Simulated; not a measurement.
# MgSc (Pm-3m): notebook

One crystal, MgSc, is run at these levels: PBE; tasks: single point.

All numbers are computed with an electronic-structure code; they aren't measurements. Logs are shortened: lines on timing, memory, paths and dates and some standing lists are left out, and cuts for length are marked.

**1. The crystal as given**

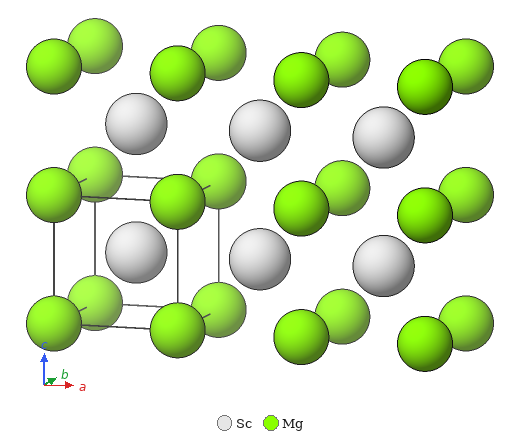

The structure, seen slightly off an axis (scandium white, magnesium green).

The cell comes from a database or a generator and needn't be the stable form of this composition.

**2. Single point, PBE, 21.86 Å³/atom (volume scaled by 0.94)**

File input.yaml:

```yaml
crystal:
  lattice:
    - [3.5230336754, 0.0, 0.0]
    - [0.0, 3.5230336754, 0.0]
    - [0.0, 0.0, 3.5230336754]
  atoms:
    - { symbol: Sc, position: [0.5, 0.5, 0.5] }
    - { symbol: Mg, position: [0.0, 0.0, 0.0] }
kpoints:
  mp_grid: { grid: [7, 7, 7] }
scf:
  occupations: { method: fermi_dirac, width: 0.05 }
hamiltonian:
  xc: pbe
  pseudopotentials: { kind: all_electron, lapw: { basis_error: 0.0005 } }
output:
  forces: true
  stress: true
  eigenvalues: true
```

Potentials or basis: all-electron LAPW, scalar-relativistic.

Command:

```console
$ dft run input.yaml --threads 1 --pin off --max-ram 3072MiB --backend cpu --events-out ev --progress --plain --runs-dir out
```

Log:

```text
Warning: RAYON_NUM_THREADS=1 ignored (pool sized by the plan → 1); use --threads N
LAPW: plane waves up to 6.787 Å⁻¹, error target 5.0e-4 eV per atom; small_component_spin mean_spin; Mg in spheres of 1.387 Å, 10 of its electrons in bands, Dirac shells []; Sc in spheres of 1.664 Å, 11 of its electrons in bands, Dirac shells [] (how accurate: hamiltonian.pseudopotentials.lapw.basis_error, Limitations)
Engine: dft, x86_64-unknown-linux-gnu
Pseudopotentials: kind: all_electron
Pseudopotential: Sc, LAPW, valence charge 11, lapw/all_electron/scalar/gaussian/Sc, Koelling and Harmon's equation, gaussian nucleus
Pseudopotential: Mg, LAPW, valence charge 10, lapw/all_electron/scalar/gaussian/Mg, Koelling and Harmon's equation, gaussian nucleus
Functional definition: PBE
  parameter kappa = 0.804
  parameter beta = 0.06672455060314922
  exchange = pbe_x(kappa = kappa, mu = beta*pi^2/3)
  correlation = pbe_c(beta = beta)
Crystal: 2 atoms, lattice volume = 43.727 Å³
Basis set: ecut = 175.49977207085087 eV, 251 PW (Γ), exchange–correlation at level 2
Bands: 15, of which v1, the nominal top of the filled ones, is band 11 counted from 1 (10 counted from 0)
Symmetry: 48 space group operations
Space group: Pm-3m (ITA 221), of the structure as read, at distance tolerance 3.5e-5 Å
k-points: 20 of 343
Non-local potential: Sc, projectors of the file, none
Non-local potential: Mg, projectors of the file, none
Initial density: superposition of atomic densities (chi_scale 0.1, normalization cell, long waves kept (reshape's long-wave potential 0.00 eV rms))
Initial wavefunctions: plane waves of lowest kinetic energy (no species holds an atomic orbital)
Functional: x = pbe(κ = 0.804, μ = 0.2195149727645171), c = pbe(β = 0.06672455060314922)
iter 1 solved again at ethr=2.37e-4 eV; its pass at ethr=1.00e-1 eV (dr2=4.98e-2 eV) is discarded
SCF iter   1: F=—  HF=-26247.050837 eV  |F-HF|=—  |Δ(HF+E_count)|=         —  Δρ=1.12e-2  dr2=5.04e-2  ethr=2.37e-4  ⟨swp⟩=3.1  Hψ=2203  notcnv=0
preconditioner: auto → none  [metal: Δε(μ)=0.091 eV  Ē_g=4.015 eV  σ=0.050 eV  W_gap=0.42  n_scr=6 (ndim 8)  ℏωp=12.6 eV  f_vac=0.000  D(μ)=1.90/eV (n_scr^D=18)  sad-step TF]
SCF iter   2: F=—  HF=-26247.014295 eV  |F-HF|=—  |Δ(HF+E_count)|=   3.65e-2  Δρ=6.72e-3  dr2=2.43e-2  ethr=2.37e-4  ⟨swp⟩=2.0  Hψ=940  notcnv=0
SCF iter   3: F=—  HF=-26247.008958 eV  |F-HF|=—  |Δ(HF+E_count)|=   5.34e-3  Δρ=3.58e-3  dr2=6.04e-3  ethr=1.16e-4  ⟨swp⟩=2.0  Hψ=922  notcnv=0
iter 4 solved again at ethr=7.33e-7 eV; its pass at ethr=2.88e-5 eV (dr2=1.54e-4 eV) is discarded
SCF iter   4: F=—  HF=-26247.006917 eV  |F-HF|=—  |Δ(HF+E_count)|=   2.04e-3  Δρ=5.42e-4  dr2=1.54e-4  ethr=7.33e-7  ⟨swp⟩=2.0  Hψ=1462  notcnv=0
SCF iter   5: F=—  HF=-26247.006934 eV  |F-HF|=—  |Δ(HF+E_count)|=   1.72e-5  Δρ=9.18e-5  dr2=4.77e-6  ethr=7.32e-7  ⟨swp⟩=2.0  Hψ=861  notcnv=0
SCF iter   6: F=-26247.006935 eV  HF=-26247.006935 eV  |F-HF|=6.18e-9  |Δ(HF+E_count)|=   1.08e-6  Δρ=7.90e-6  dr2=3.31e-8  ethr=2.27e-8  ⟨swp⟩=2.0  Hψ=861  notcnv=0
SCF 1 converged in 6 iterations: F = -26247.006935 eV  dr2 = 3.31e-8
SCF converged after 6 iterations
Free energy (F): -26247.006935 eV
Harris-Foulkes:  -26247.006935 eV  (|F-HF|=6.18e-9)
Internal energy: -26246.991424 eV  (E = F + TS)
E sigma→0 (E₀):  -26246.999180 eV
Entropy (-TS):   -0.015511 eV (-7.755 meV/atom)
Fermi energy:    8.257595 eV
--- Per-component energies (eV) ---
  E_band       = -504.895848
  E_kinetic    = 26438.195335
  E_xc         = -1511.968241
  E_electrostatic = -51173.218518  (all electrons and nuclei)
  E_smearing   = -0.015511  (= −TS)
  E_closure    = 0.000000  (closes the sum)
  E_atoms      = -26240.883224  (free atoms, spherical and without spin; not in F)
  Σ components = -26247.006935   (vs F -26247.006935, Δ=0.00e0)
  Basis errors (estimates in eV, not in F): energy 8.0e-5 per atom: plane waves 7.1e-5 (3.7e-5 summed), levels above the bands 2.3e-36, relativity 2.1e-9, radial functions 8.2e-6, core shells 1.9e-9; eigenvalues (radial functions only) 1.1e-6; not estimated: angular momenta, meshes, grids; target (lapw.basis_error) 5.0e-4; muffin-tin radii Mg 1.387 Å, Sc 1.664 Å
--- Forces (eV/Å), atoms counted from 1 ---
  atom   1  Sc     0.00000000     0.00000000    -0.00000000
  atom   2  Mg    -0.00000000    -0.00000000     0.00000000
  max |Σ_I F_I| component: 1.64e-31 eV/Å
--- Stress (GPa, compression-positive) ---
        3.409962       0.000000       0.000000
        0.000000       3.409962       0.000000
        0.000000       0.000000       3.409962
  P = ⅓ Tr σ = 3.4100 GPa (34.100 kbar)
--- Band table (eV; the first three rows and the last of 20) ---
  k-point 0: bands = ["-66.6662", "-41.3937", "-33.4215", "-33.4215", "-33.4215", "-19.9737", "-19.9737", "-19.9737", "2.1002", "8.0799", "8.0799", "10.8085", "10.8085", "10.8085", "13.7131"]
  k-point 1: bands = ["-66.6661", "-41.3923", "-33.4225", "-33.4214", "-33.4214", "-19.9937", "-19.9721", "-19.9721", "2.3714", "7.9743", "8.1881", "10.4958", "10.4958", "10.8352", "12.6738"]
  k-point 2: bands = ["-66.6660", "-41.3891", "-33.4248", "-33.4212", "-33.4212", "-20.0384", "-19.9684", "-19.9684", "3.1566", "7.2765", "8.4557", "9.9777", "9.9777", "10.8964", "11.7619"]
  k-point 19: bands = ["-66.6655", "-41.3721", "-33.4259", "-33.4259", "-33.4259", "-20.0505", "-20.0501", "-20.0501", "6.9016", "7.3212", "7.3212", "10.6235", "10.6802", "10.6802", "12.2300"]
```

It took 1.7 s on 1 thread of AMD EPYC 9R14 (Zen 4), shared host; peak memory 0.3 GiB.

What came out:

* Free energy: -26247.0069 eV
* Pressure: 3.4 GPa
* Band gap on the k mesh: none (metal or under the smearing width)

**3. Single point, PBE, 22.33 Å³/atom (volume scaled by 0.96)**

Changes to input.yaml since step 2:

```diff
@@ -2,5 +2,5 @@
   lattice:
-    - [3.5230336754, 0.0, 0.0]
-    - [0.0, 3.5230336754, 0.0]
-    - [0.0, 0.0, 3.5230336754]
+    - [3.5478445891, 0.0, 0.0]
+    - [0.0, 3.5478445891, 0.0]
+    - [0.0, 0.0, 3.5478445891]
   atoms:
```

Potentials or basis: all-electron LAPW, scalar-relativistic.

Command:

```console
$ dft run input.yaml --threads 1 --pin off --max-ram 3072MiB --backend cpu --events-out ev --progress --plain --runs-dir out
```

It took 1.7 s on 1 thread of AMD EPYC 9R14 (Zen 4), shared host; peak memory 0.29 GiB.

The run converged. Its results:

```
Free energy            : -26247.0230 eV
Pressure               : 2.2 GPa
Band gap on the k mesh : none (metal or under the smearing width)
```

**4. Single point, PBE, 22.79 Å³/atom (volume scaled by 0.98)**

Changes to input.yaml since step 3:

```diff
@@ -2,5 +2,5 @@
   lattice:
-    - [3.5478445891, 0.0, 0.0]
-    - [0.0, 3.5478445891, 0.0]
-    - [0.0, 0.0, 3.5478445891]
+    - [3.5723132561, 0.0, 0.0]
+    - [0.0, 3.5723132561, 0.0]
+    - [0.0, 0.0, 3.5723132561]
   atoms:
```

Command:

```console
$ dft run input.yaml --threads 1 --pin off --max-ram 3072MiB --backend cpu --events-out ev --progress --plain --runs-dir out
```

It took 1.6 s on 1 thread of AMD EPYC 9R14 (Zen 4), shared host; peak memory 0.27 GiB.

The run converged. Its results:

* Free energy: -26247.0322 eV
* Pressure: 1.0 GPa
* Band gap on the k mesh: none (metal or under the smearing width)

**5. Single point, PBE, 23.26 Å³/atom**

Changes to input.yaml since step 4:

```diff
@@ -2,5 +2,5 @@
   lattice:
-    - [3.5723132561, 0.0, 0.0]
-    - [0.0, 3.5723132561, 0.0]
-    - [0.0, 0.0, 3.5723132561]
+    - [3.59645124, 0.0, 0.0]
+    - [0.0, 3.59645124, 0.0]
+    - [0.0, 0.0, 3.59645124]
   atoms:
```

Command:

```console
$ dft run input.yaml --threads 1 --pin off --max-ram 3072MiB --backend cpu --events-out ev --progress --plain --runs-dir out
```

Run time: 1.6 s. Hardware: 1 thread of AMD EPYC 9R14 (Zen 4), shared host; peak memory 0.29 GiB.

Results (log left out):

```yaml
Free_energy: -26247.0350 eV
Pressure: 0.0 GPa
Band_gap_on_the_k_mesh: none (metal or under the smearing width)
```

**6. Single point, PBE, 23.72 Å³/atom (volume scaled by 1.02)**

Changes to input.yaml since step 5:

```diff
@@ -2,5 +2,5 @@
   lattice:
-    - [3.59645124, 0.0, 0.0]
-    - [0.0, 3.59645124, 0.0]
-    - [0.0, 0.0, 3.59645124]
+    - [3.620269492, 0.0, 0.0]
+    - [0.0, 3.620269492, 0.0]
+    - [0.0, 0.0, 3.620269492]
   atoms:
```

Potentials or basis: all-electron LAPW, scalar-relativistic.

Command:

```console
$ dft run input.yaml --threads 1 --pin off --max-ram 3072MiB --backend cpu --events-out ev --progress --plain --runs-dir out
```

Wall time 1.7 s (1 thread of AMD EPYC 9R14 (Zen 4), shared host); peak memory 0.29 GiB.

It converged, with:

- Free energy: -26247.0321 eV
- Pressure: -1.0 GPa
- Band gap on the k mesh: none (metal or under the smearing width)

**7. Single point, PBE, 24.19 Å³/atom (volume scaled by 1.04)**

Changes to input.yaml since step 6:

```diff
@@ -2,5 +2,5 @@
   lattice:
-    - [3.620269492, 0.0, 0.0]
-    - [0.0, 3.620269492, 0.0]
-    - [0.0, 0.0, 3.620269492]
+    - [3.6437783942, 0.0, 0.0]
+    - [0.0, 3.6437783942, 0.0]
+    - [0.0, 0.0, 3.6437783942]
   atoms:
```

Command:

```console
$ dft run input.yaml --threads 1 --pin off --max-ram 3072MiB --backend cpu --events-out ev --progress --plain --runs-dir out
```

Run time: 1.6 s. Hardware: 1 thread of AMD EPYC 9R14 (Zen 4), shared host; peak memory 0.28 GiB.

It converged, with:

```yaml
Free_energy: -26247.0240 eV
Pressure: -1.8 GPa
Band_gap_on_the_k_mesh: none (metal or under the smearing width)
```

**8. Single point, PBE, 24.65 Å³/atom (volume scaled by 1.06)**

Changes to input.yaml since step 7:

```diff
@@ -2,5 +2,5 @@
   lattice:
-    - [3.6437783942, 0.0, 0.0]
-    - [0.0, 3.6437783942, 0.0]
-    - [0.0, 0.0, 3.6437783942]
+    - [3.6669877995, 0.0, 0.0]
+    - [0.0, 3.6669877995, 0.0]
+    - [0.0, 0.0, 3.6669877995]
   atoms:
```

Command:

```console
$ dft run input.yaml --threads 1 --pin off --max-ram 3072MiB --backend cpu --events-out ev --progress --plain --runs-dir out
```

It took 1.7 s on 1 thread of AMD EPYC 9R14 (Zen 4), shared host; peak memory 0.27 GiB.

It converged, with:

| Property | Result |
| --- | --- |
| Free energy | -26247.0111 eV |
| Pressure | -2.6 GPa |
| Band gap on the k mesh | none (metal or under the smearing width) |

**9. For comparison**

An earlier run on the cell as given: functional PBE; potentials or basis all-electron LAPW, scalar-relativistic; cutoff 154 eV (chosen from the basis error); basis error allowed 0.001 eV/atom; k mesh 7 × 7 × 7; occupations fermi-dirac, width 0.05 eV; no spin polarisation.

- Pressure: 0.0 GPa
- Band gap on the k mesh: none (metal or under the smearing width)
